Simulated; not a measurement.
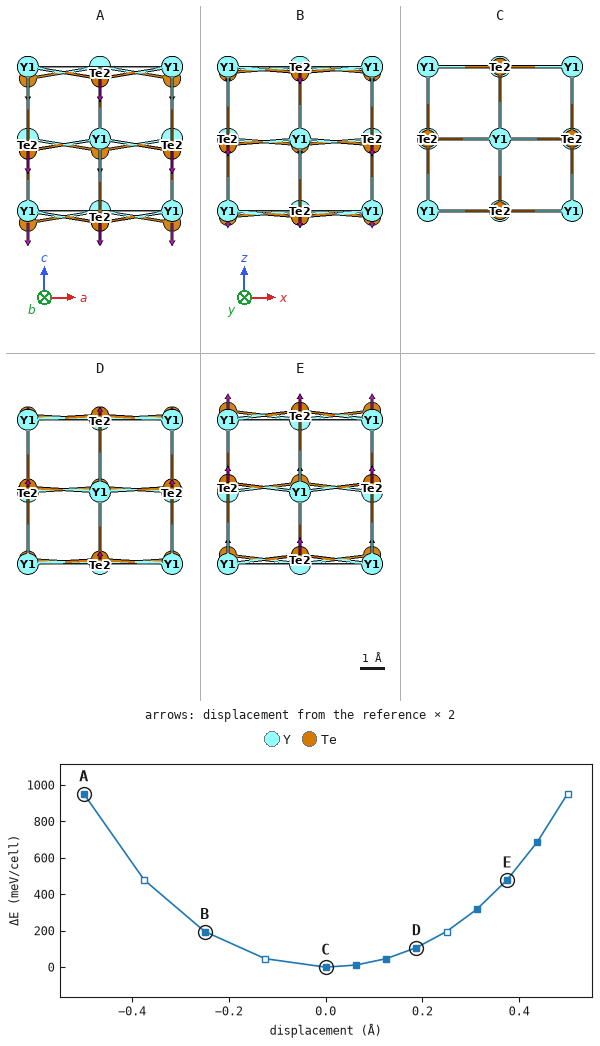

Solid YTe (Fm-3m): the whole Te sublattice is shifted rigidly, along Cartesian [0 0 1], all else fixed. The lettered frames are marked on the plot. Hollow markers are points alike by symmetry, not computed again. A ball-and-stick model of the conventional cell (4 times the calculation's cell), seen along the b axis. Purple arrows: displacements from the reference. Lengths and directions refer to the drawn axes.

Computed with DFT PBEsol, scalar-relativistic, plane waves, PAW. (plane-wave cutoff 420 eV; k-point mesh 14 × 14 × 14; occupations gaussian; smearing width 0.15 eV; no spin polarisation). Energies (free energies at the smearing named) are counted from the cell as listed in its source, which wasn't relaxed.

Q: Read off the main features of the energy profile.

A: The lowest computed point lies at the displacement 0.00 Å (0 meV/cell). The curvature at zero is about 5.9 eV/Å² per cell. The well is symmetric. At the highest point the shortest interatomic distance is 2.55 Å, against 3.05 Å in the reference. The distortion takes the space group from Fm-3m to I4mm.

The computed points:

```tsv
displacement (Å)	ΔE (meV/cell)
−0.5000	952
−0.3750	479
−0.2500	196
−0.1250	46
0.0000	0
0.0625	11
0.1250	46
0.1875	107
0.2500	196
0.3125	318
0.3750	479
0.4375	687
0.5000	952
```

Points that are alike by symmetry were computed once.

Time and hardware: 9 of the runs behind this (PBEsol single point; inputs of 2 atoms) took 5.9 to 24 s of wall time each (median 17 s), on one thread of Arm Neoverse V2. Launch command: `dft run input.yaml --threads 1 --pin off --max-ram 2560MiB --backend cpu --events-out ev --progress --plain --runs-dir out`. The hosts were shared, and the program was a development build.
